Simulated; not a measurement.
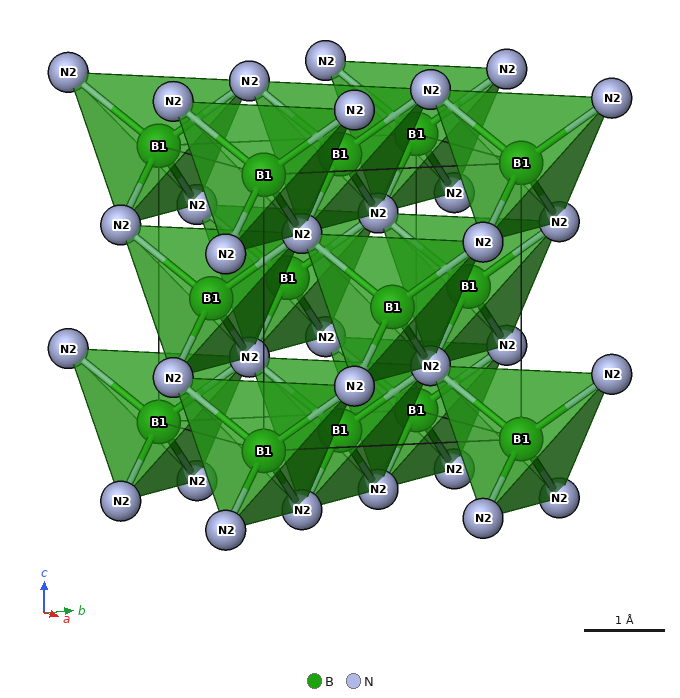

The input geometry of run A (polyhedral view of the cell 4 times as large as that of the calculation, set on its symmetry axes, seen slightly off an axis; polyhedra are completed across the faces of the cell; atoms are numbered from 1 in the order of the input).

# Two runs on BN

System: BN (F-43m, 2 atoms in the cell).
Method of run A: DFT, PBEsol, plane waves, PAW, no spin polarisation.

The structure derives from a Materials Project entry. Text and figures count atoms from 1; the logs count them from 0 in places.

## Input, run A
```yaml
crystal:
  lattice:
    - [0.0, 1.7562601465, 1.7562601465]
    - [1.7562601465, 0.0, 1.7562601465]
    - [1.7562601465, 1.7562601465, 0.0]
  atoms:
    - { symbol: B, position: [0.0, 0.0, 0.0] }
    - { symbol: "N", position: [0.75, 0.75, 0.75] }
  symmetry: { detect: false }
basis:
  ecutwfc: 420
kpoints:
  mp_grid: { grid: [12, 12, 12] }
hamiltonian:
  xc: pbesol
scf:
  occupations: { method: gaussian, width: 0.02 }
  mixing: { preconditioner: local_kerker }
output:
  forces: true
  eigenvalues: true
  stress: true
```

Command:
```bash
dft run input.yaml --threads 1 --pin off --max-ram 2560MiB --backend cpu --events-out ev --progress --plain --runs-dir out
```

Hardware: 1 thread of Arm Neoverse V1, 24 GiB of memory available, shared host.

## Output, shortened to warnings, some set-up lines, iterations and results (run A)
```
Basis set: ecut = 420 eV, 181 PW (Γ), exchange–correlation on 36×36×36 points (8 copies of the dense FFT grid, shifted against one another)
Symmetry: 1 space group operations
k-points: 868 of 1728 (time reversal used)
Initial density: superposition of atomic densities (neutral atoms: chi_scale 0, normalization atom), corrected by the library's trained network
[...]
SCF iter   1: F=—  HF=-533.749548 eV  |F-HF|=—  |Δ(HF+E_count)|=         —  Δρ=1.22e-2  dr2=1.15e-2  ethr=1.77e-3  ⟨swp⟩=4.7  Hψ=44680  notcnv=0
SCF iter   2: F=—  HF=-533.746041 eV  |F-HF|=—  |Δ(HF+E_count)|=   3.51e-3  Δρ=3.75e-3  dr2=1.07e-3  ethr=1.43e-4  ⟨swp⟩=2.0  Hψ=17317  notcnv=0
SCF iter   3: F=—  HF=-533.745727 eV  |F-HF|=—  |Δ(HF+E_count)|=   3.14e-4  Δρ=1.11e-3  dr2=9.05e-5  ethr=1.34e-5  ⟨swp⟩=2.9  Hψ=13108  notcnv=0
SCF iter   4: F=—  HF=-533.745702 eV  |F-HF|=—  |Δ(HF+E_count)|=   2.48e-5  Δρ=6.85e-5  dr2=2.11e-7  ethr=1.13e-6  ⟨swp⟩=2.0  Hψ=10384  notcnv=0
SCF iter   5: F=-533.745702 eV  HF=-533.745702 eV  |F-HF|=2.31e-9  |Δ(HF+E_count)|=   1.22e-7  Δρ=8.95e-6  dr2=4.53e-9  ethr=2.64e-9  ⟨swp⟩=1.8  Hψ=9102  notcnv=0
SCF iter   6: F=-533.745702 eV  HF=-533.745702 eV  |F-HF|=5.89e-11  |Δ(HF+E_count)|=   2.85e-9  Δρ=1.07e-6  dr2=3.97e-11  ethr=5.66e-11  ⟨swp⟩=1.2  Hψ=22822  notcnv=0
SCF 1 converged in 6 iterations: F = -533.745702 eV  dr2 = 3.97e-11
SCF converged after 6 iterations
Free energy (F): -533.745702 eV
Harris-Foulkes:  -533.745702 eV  (|F-HF|=5.89e-11)
Internal energy: -533.745702 eV  (E = F + TS)
E sigma→0 (E₀):  -533.745702 eV
Fermi energy:    14.765728 eV
--- Per-component energies (eV) ---
  E_band       = 33.818302
  E_kinetic    = 190.293865
  E_local      = -165.965406  (includes V_loc(G=0)·N_el)
  E_nonlocal   = 57.554590
  E_hartree    = 46.250297
  E_xc         = -93.985325
  E_vxc        = -117.391009  (∫ρ·V_xc dr)
  E_paw        = -199.095912  (= ΣΔE_a)
  E_vpaw       = -23.174424  (= ΣTr[D̂ρ^β])
  E_aug_tail   = 0.000097  (compensation charges beyond the density's cutoff)
  E_ewald      = -368.840718
  E_core_change = 0.042810  (= ΣΔE_core)
  E_smearing   = -0.000000  (= −TS)
  E_closure    = 0.000000  (closes the sum)
  Σ components = -533.745702   (vs F -533.745702, Δ=0.00e0)
--- Forces (eV/Å), atoms counted from 1 ---
  atom   1  B      0.00000002     0.00000002    -0.00000001
  atom   2  N      0.00000002    -0.00000001     0.00000003
  max |Σ_I F_I| component: 3.37e-8 eV/Å
--- Stress (GPa, compression-positive) ---
       34.926556      -0.000000       0.000000
       -0.000000      34.926556       0.000000
        0.000000       0.000000      34.926556
  P = ⅓ Tr σ = 34.9266 GPa (349.266 kbar)
```

For run B the input was changed thus:
```diff
-  symmetry: { detect: false }
-  xc: pbesol
+  xc: pbe
-  mixing: { preconditioner: local_kerker }
```

Predict how the results change.

The total energies belong to different methods, so their difference says nothing on which is more stable or more accurate. The gap on the mesh goes from 4.37 to 4.56 eV. The pressure goes from 34.93 to 41.63 GPa. The functional changes from PBEsol to PBE. Along LDA, PBEsol, PBE and RPBE the binding weakens and the preferred volume grows, so the same cell is under more pressure with the later ones. The number of SCF iterations is the same. The irreducible k-points go from 868 to 72.

## Output, shortened to warnings, some set-up lines, iterations and results (run B)
```
Basis set: ecut = 420 eV, 181 PW (Γ), exchange–correlation on 36×36×36 points (8 copies of the dense FFT grid, shifted against one another)
Symmetry: 24 space group operations
k-points: 72 of 1728 (time reversal used)
Initial density: superposition of atomic densities (neutral atoms: chi_scale 0, normalization atom), corrected by the library's trained network
[...]
SCF iter   1: F=—  HF=-542.145962 eV  |F-HF|=—  |Δ(HF+E_count)|=         —  Δρ=3.22e-3  dr2=4.29e-4  ethr=1.77e-3  ⟨swp⟩=4.8  Hψ=3718  notcnv=0
SCF iter   2: F=—  HF=-542.146316 eV  |F-HF|=—  |Δ(HF+E_count)|=   3.54e-4  Δρ=1.22e-3  dr2=6.15e-5  ethr=5.36e-6  ⟨swp⟩=2.9  Hψ=1724  notcnv=0
SCF iter   3: F=—  HF=-542.146441 eV  |F-HF|=—  |Δ(HF+E_count)|=   1.25e-4  Δρ=6.01e-4  dr2=1.10e-5  ethr=7.69e-7  ⟨swp⟩=2.5  Hψ=875  notcnv=0
SCF iter   4: F=-542.146486 eV  HF=-542.146486 eV  |F-HF|=1.21e-7  |Δ(HF+E_count)|=   4.48e-5  Δρ=3.60e-5  dr2=6.93e-8  ethr=1.38e-7  ⟨swp⟩=2.2  Hψ=829  notcnv=0
SCF iter   5: F=-542.146486 eV  HF=-542.146486 eV  |F-HF|=2.70e-9  |Δ(HF+E_count)|=   1.44e-7  Δρ=4.76e-6  dr2=8.46e-10  ethr=8.66e-10  ⟨swp⟩=2.0  Hψ=862  notcnv=0
SCF iter   6: F=-542.146486 eV  HF=-542.146486 eV  |F-HF|=5.34e-12  |Δ(HF+E_count)|=   2.96e-9  Δρ=2.90e-7  dr2=2.54e-12  ethr=1.06e-11  ⟨swp⟩=1.3  Hψ=1903  notcnv=0
SCF 1 converged in 6 iterations: F = -542.146486 eV  dr2 = 2.54e-12
SCF converged after 6 iterations
Free energy (F): -542.146486 eV
Harris-Foulkes:  -542.146486 eV  (|F-HF|=5.34e-12)
Internal energy: -542.146486 eV  (E = F + TS)
E sigma→0 (E₀):  -542.146486 eV
Fermi energy:    14.902728 eV
--- Per-component energies (eV) ---
  E_band       = 34.362219
  E_kinetic    = 190.927017
  E_local      = -166.816330  (includes V_loc(G=0)·N_el)
  E_nonlocal   = 57.409386
  E_hartree    = 46.901564
  E_xc         = -94.734977
  E_vxc        = -117.919825  (∫ρ·V_xc dr)
  E_paw        = -206.992527  (= ΣΔE_a)
  E_vpaw       = -23.041263  (= ΣTr[D̂ρ^β])
  E_aug_tail   = 0.000100  (compensation charges beyond the density's cutoff)
  E_ewald      = -368.840718
  E_smearing   = -0.000000  (= −TS)
  E_closure    = 0.000000  (closes the sum)
  Σ components = -542.146486   (vs F -542.146486, Δ=0.00e0)
--- Forces (eV/Å), atoms counted from 1 ---
  atom   1  B     -0.00000000     0.00000000     0.00000000
  atom   2  N      0.00000000     0.00000000    -0.00000000
  max |Σ_I F_I| component: 6.01e-16 eV/Å
--- Stress (GPa, compression-positive) ---
       41.633265      -0.000000       0.000000
       -0.000000      41.633265       0.000000
       -0.000000       0.000000      41.633265
  P = ⅓ Tr σ = 41.6333 GPa (416.333 kbar)
```

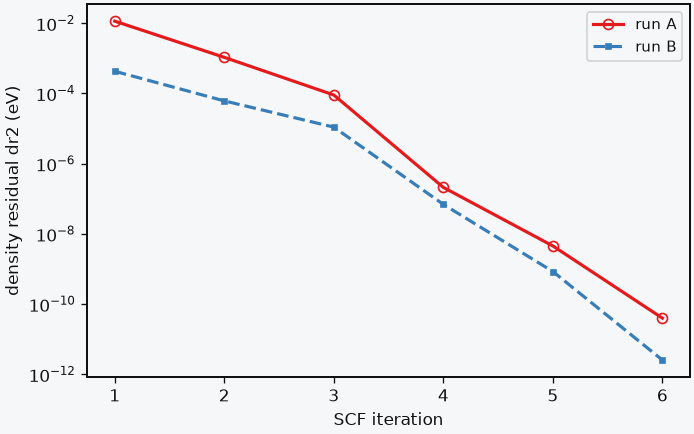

Convergence of the two runs: density residual dr2 against the SCF iteration. Run A takes 6 iterations in all, and run B takes 6.

## The two runs side by side

| quantity | run A | run B |
| --- | --- | --- |
| outcome | converged | converged |
| free energy per atom (eV) | −266.8729 | −271.0732 |
| gap on the mesh (eV) | 4.37 | 4.56 |
| pressure (GPa) | 34.93 | 41.63 |
| largest force (eV/Å) | 0.000 | 0.000 |
| SCF iterations | 6 | 6 |
| irreducible k-points | 868 | 72 |
| plane waves at Γ | 181 | 181 |
| wall time (shared host) | 8.2 s | 0.96 s |

For run A: The cell is under a pressure of 35 GPa at this level, so it is not at its volume of zero pressure. For run B: The cell is under a pressure of 42 GPa at this level, so it is not at its volume of zero pressure.
